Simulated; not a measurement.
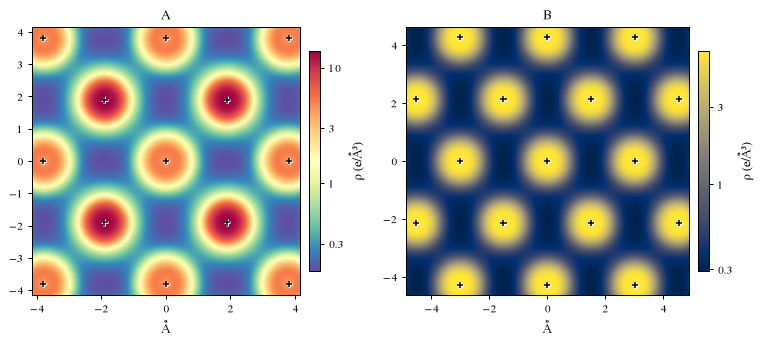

The valence charge density (pseudo) of 2 systems, each on a plane through atoms (crosses mark nuclei in the plane).

Method: DFT PBE, scalar-relativistic, plane waves, PAW.

System 1: NbPd₃, the (001) plane of the conventional cell. Space group I4/mmm; changed on purpose from its base cell (volume × 0.91, shape and atoms relaxed); computed pressure about 24 GPa in this cell; computed without spin polarisation.

System 2: Mo, the (101̄) plane of the conventional cell. Space group Im-3m; changed on purpose from its base cell (volume × 0.88); computed pressure about 44 GPa in this cell; computed without spin polarisation.

```cif
data_structure
_symmetry_space_group_name_H-M 'P 1'
_symmetry_Int_Tables_number 1
_cell_length_a 3.0286
_cell_length_b 3.0286
_cell_length_c 3.0286
_cell_angle_alpha 90.000
_cell_angle_beta 90.000
_cell_angle_gamma 90.000
_cell_volume 27.78
loop_
_atom_site_label
_atom_site_type_symbol
_atom_site_fract_x
_atom_site_fract_y
_atom_site_fract_z
_atom_site_occupancy
Mo1 Mo 0.00000 0.00000 0.00000 1
Mo2 Mo 0.50000 0.50000 0.50000 1
```

Q: Which map belongs to which system?

A: Panel A is system 1, NbPd₃: the plane holds Nb and Pd. Nb–Pd (2.69 Å): ρ at the midpoint is about 0.34 e/Å³. Panel B is system 2, Mo: the plane holds Mo. Mo–Mo (2.62 Å): ρ at the midpoint is about 0.44 e/Å³.

Wall-clock times: PBE single point, 2.1 s on one thread of AMD EPYC 7R13 (Zen 3); PBE fixed-volume relaxation (4 atoms), 83 s on one thread of Intel Xeon Platinum 8259CL (Skylake/Cascade Lake). Launch command: `dft run input.yaml --threads 1 --pin off --max-ram 2560MiB --backend cpu --events-out ev --progress --plain --runs-dir out`. Each time covers all that its run computed. The hosts were shared with other jobs. The program was a development build.
